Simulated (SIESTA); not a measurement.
# TiAl: 7 runs along one coordinate

System: TiAl (Pm-3m, 2 atoms in the cell).
Method: Kohn-Sham DFT of a periodic cell, PBEsol, PseudoDojo 0.4 standard, converted to PSML, no spin polarisation (SIESTA 5.4.2).

The 7 runs differ only in the geometry, by an even scaling of the cell at fixed fractional positions. The structure derives from a Materials Project entry.

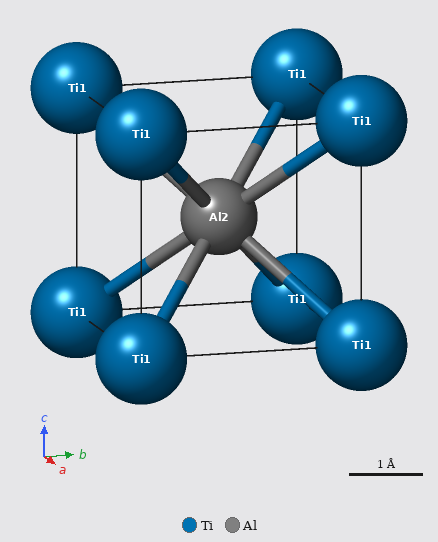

Figure 1. The structure of run 4 (ball-and-stick view of the cell of the calculation, seen slightly off an axis; atoms are numbered from 1 in the order of the input). An atom can appear more than once, as a periodic image.

**Input of run 4**
```
SystemName                      TiAl
SystemLabel                     TiAl
NumberOfSpecies                 2
NumberOfAtoms                   2
%block ChemicalSpeciesLabel
  1  22 Ti
  2  13 Al
%endblock ChemicalSpeciesLabel

LatticeConstant                 1.0 Ang
%block LatticeVectors
     3.1790640000     0.0000000000     0.0000000000
     0.0000000000     3.1790640000     0.0000000000
     0.0000000000     0.0000000000     3.1790640000
%endblock LatticeVectors
AtomicCoordinatesFormat         Fractional
%block AtomicCoordinatesAndAtomicSpecies
     0.0000000000     0.0000000000     0.0000000000  1  Ti
     0.5000000000     0.5000000000     0.5000000000  2  Al
%endblock AtomicCoordinatesAndAtomicSpecies

%block kgrid.MonkhorstPack
    8   0   0  0.0
    0   8   0  0.0
    0   0   8  0.0
%endblock kgrid.MonkhorstPack
XC.Functional                   GGA
XC.Authors                      PBEsol
PAO.BasisSize                   DZP
PAO.EnergyShift                 0.003 Ry
Mesh.Cutoff                     800 Ry
OccupationFunction              FD
ElectronicTemperature           0.05 eV
MaxSCFIterations                120
SCF.MustConverge                false
SCF.Mixer.Method                Pulay
SCF.Mixer.Weight                0.25
SCF.Mixer.History               8
SCF.DM.Tolerance                5.0e-05
SCF.H.Tolerance                 1.0e-03 eV
WriteForces                     true
Charge.Mulliken                 end
%block PAO.Basis
  Ti 5
  n=3 0 2
    3.151 0.000
  n=4 0 2
    8.703 0.000
  n=3 1 2
    3.568 0.000
  n=4 1 1
    8.703
  n=3 2 2
    6.267 0.000
%endblock PAO.Basis
```

Command:
```bash
siesta TiAl.fdf > TiAl.out 2>&1
```

Run 5 differs from it as follows:
```diff
-     3.1790640000     0.0000000000     0.0000000000
-     0.0000000000     3.1790640000     0.0000000000
-     0.0000000000     0.0000000000     3.1790640000
+     3.2001180175     0.0000000000     0.0000000000
+     0.0000000000     3.2001180175     0.0000000000
+     0.0000000000     0.0000000000     3.2001180175
```

**Results, with one run withheld**

```csv
run,volume per atom (Å³),"free energy per atom, from the lowest run given (meV)",pressure (GPa)
1,15.101,12.60,6.01
2,15.422,3.56,3.07
3,15.743,0.00,0.46
4,16.065,1.61,−1.95
5,16.386,?,?
6,16.707,18.24,−6.14
7,17.028,32.35,−7.92
```

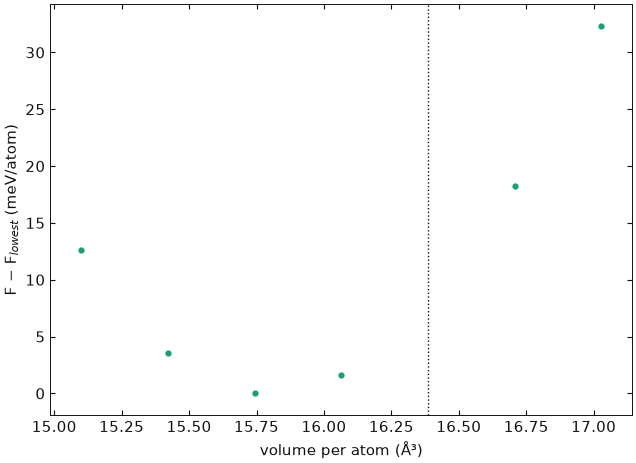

Figure 2. Free energy per atom of the runs given; the dotted line marks run 5.

What should run 5 give?

A cubic polynomial in V^(−2/3) (the Birch–Murnaghan form), fitted to the 6 runs given, misses them by at most 0.04 meV per atom. With x = V^(−2/3) − 0.15757 Å⁻², it reads F = 0.80523 − 1357.4 x + 5.3986e+05 x² − 2.2395e+05 x³ (meV per atom). At run 5 it gives 7.83 meV per atom, and the run itself gives 7.83. The slope of the fit gives a pressure −dF/dV of −4.17 GPa there, and the run prints −4.21 GPa. The fit has its minimum at 15.798 Å³ per atom, where V d²F/dV² gives 123 GPa: the bulk modulus at this level, since symmetry fixes the shape and the positions.

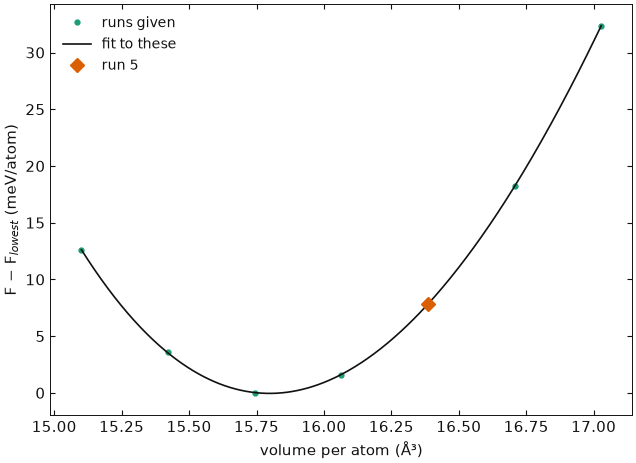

Figure 3. The fit and the withheld run.

**Some lines of the output (run 5)**
```
[...]
outcell: Cell volume (Ang**3)        :     32.7716
stepf: Fermi-Dirac step function
siesta: Etot    =     -1676.214652
siesta: FreeEng =     -1676.234538
        iscf     Eharris(eV)        E_KS(eV)     FreeEng(eV)     dDmax    Ef(eV) dHmax(eV)
siesta: E_KS(eV) =            -1677.0334
siesta: E_KS - E_eggbox =     -1677.0334
siesta: Etot    =     -1677.033386
siesta: FreeEng =     -1677.057223
siesta:         Fermi =      -6.625066
siesta: Cell volume =         32.771626 Ang**3
    Orbital volume contribution        =           3.331141 eV
```

Notes: Points of doubt noted for this run: mulliken charges mean little with such far-reaching orbitals. With a small basis of atomic orbitals these values can differ much from converged plane-wave results.

Run times: 7 timed runs behind this (PBEsol single point; inputs of 2 atoms) took 1.9 to 2.5 min of wall time each (median 2.2 min), on one thread of Arm Neoverse V1. The hosts were shared, so the times are rough.
